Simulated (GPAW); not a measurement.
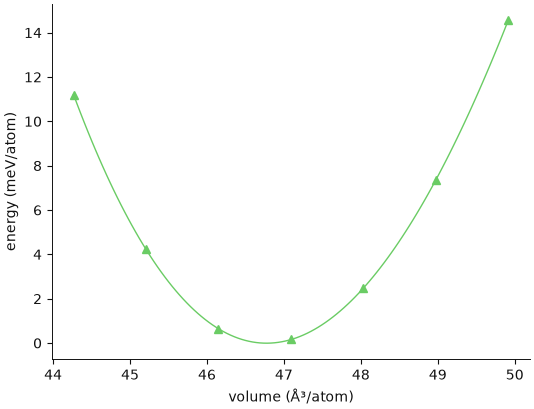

The picture above shows the energy against volume for SnTe, space group F-43m (No. 216).

Structure:
```xyz
2
Lattice="0.0000 3.6111 3.6111 3.6111 0.0000 3.6111 3.6111 3.6111 0.0000" Properties=species:S:1:pos:R:3 pbc="T T T"
Te    1.8056    1.8056    1.8056
Sn    0.0000    0.0000    0.0000
```

Method: PAW DFT in plane waves, on a grid or in atomic orbitals, no spin polarisation; energies at scaled volumes of the given cell, shape and fractions fixed, counted from the fit's minimum, third-order Birch-Murnaghan fit (GPAW 26.7.0). Level: PBE.

k mesh 7×7×7; occupations Fermi–Dirac; smearing width 0.05 eV; potentials GPAW PAW data sets (gpaw data 1.2.1); wave cutoff 600 eV; program settings basis pw.

This calculation gives: equilibrium volume 46.77 Å³/atom and bulk modulus 24.5 GPa.

Now Te is replaced by S on all its sites, which gives SnS in the same structure. How do these quantities change?

The equilibrium volume falls from 46.77 to 34.66 Å³/atom (−26 %) and the bulk modulus rises from 24.5 to 35.0 GPa (+43 %).

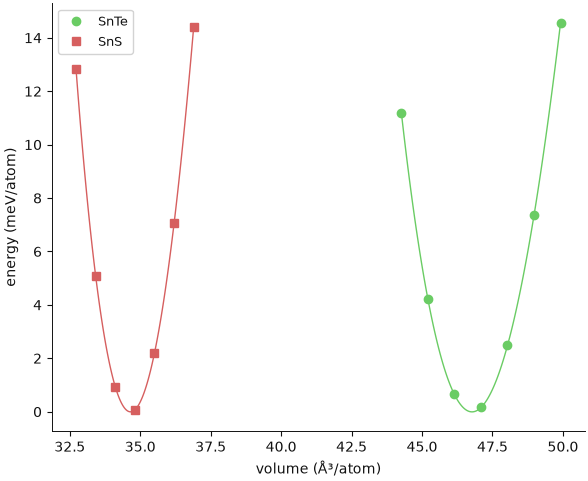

The two results together.

V0 and the bulk modulus come from third-order Birch–Murnaghan fits.

Of two timed runs behind this (PBE equation of state; inputs of 2 atoms), the shorter took 2 min of wall time and the longer 2.5 min, on one thread of Arm Neoverse V1 or Arm Neoverse V2. The hosts were shared with other jobs.
